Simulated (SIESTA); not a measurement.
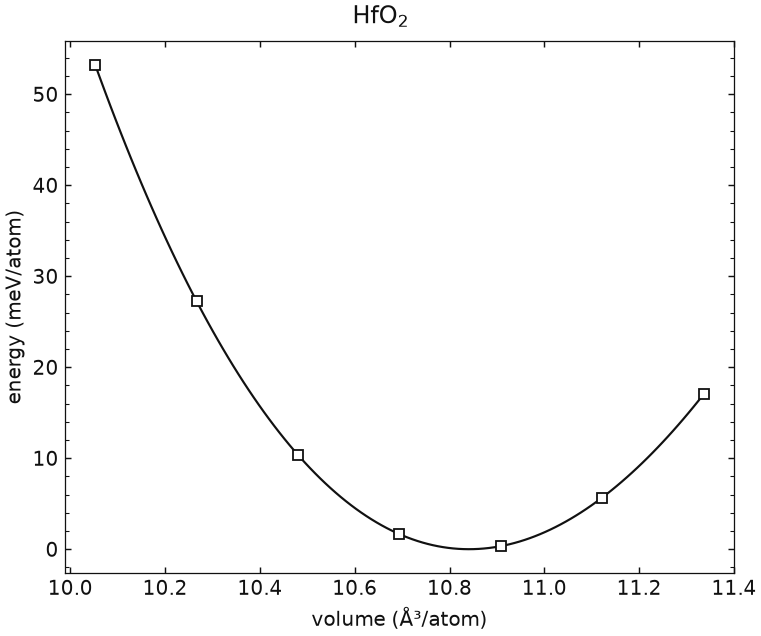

The figure shows the energy against volume for HfO₂, space group P2_12_12 (No. 18).

Structure:
```xyz
12
Lattice="5.0803 0.0000 0.0000 0.0000 5.1649 0.0000 0.0000 0.0000 4.8909" Properties=species:S:1:pos:R:3 pbc="T T T"
Hf    1.1308    4.0379    1.3307
Hf    3.6710    3.7094    3.5602
Hf    3.9495    1.1270    1.3307
Hf    1.4093    1.4555    3.5602
O     0.9491    0.8452    0.5113
O     3.4892    1.7372    4.3796
O     4.1312    4.3196    0.5113
O     1.5911    3.4277    4.3796
O     0.0000    2.5824    2.3919
O     2.5402    0.0000    2.4990
O     0.0000    0.0000    2.8153
O     2.5402    2.5824    2.0756
```

Method: DFT in numerical atomic orbitals with pseudopotentials, no spin polarisation; energies at scaled volumes of the given cell, shape and fractions fixed, counted from the fit's minimum, third-order Birch-Murnaghan fit (SIESTA 5.4.2). Level: PBEsol.

- k mesh: 4×4×4
- occupations: Fermi–Dirac
- smearing width: 0.05 eV
- potentials: PseudoDojo 0.4 standard, converted to PSML, two zetas on semicore shells
- program settings: basis DZP, mesh cutoff 800 Ry

From this curve and the settings, what does the calculation give for the pressure at the same points?

The pressure falls from 23.14 GPa at volume 10.05 Å³/atom to −10.57 GPa at 11.34 Å³/atom, and changes sign near 10.84 Å³/atom.

| volume (Å³/atom) | pressure (GPa) |
| --- | --- |
| 10.05 | 23.14 |
| 10.27 | 15.94 |
| 10.48 | 9.49 |
| 10.69 | 3.68 |
| 10.91 | −1.58 |
| 11.12 | −6.33 |
| 11.34 | −10.57 |

Limits of the calculation: mulliken charges of long orbitals; short basis over semicore shells; the atomic fractions, and in a volume scan the shape, are frozen while scaling, which makes layered, chain and framework solids too stiff.

Wall times with 12 atoms in the input, where recorded: PBEsol single point (6 runs), 4.5 to 5 min each; PBEsol equation of state, 33 min. They ran on one thread of Arm Neoverse V1. This isn't a like-for-like benchmark. The hosts were shared with other jobs.
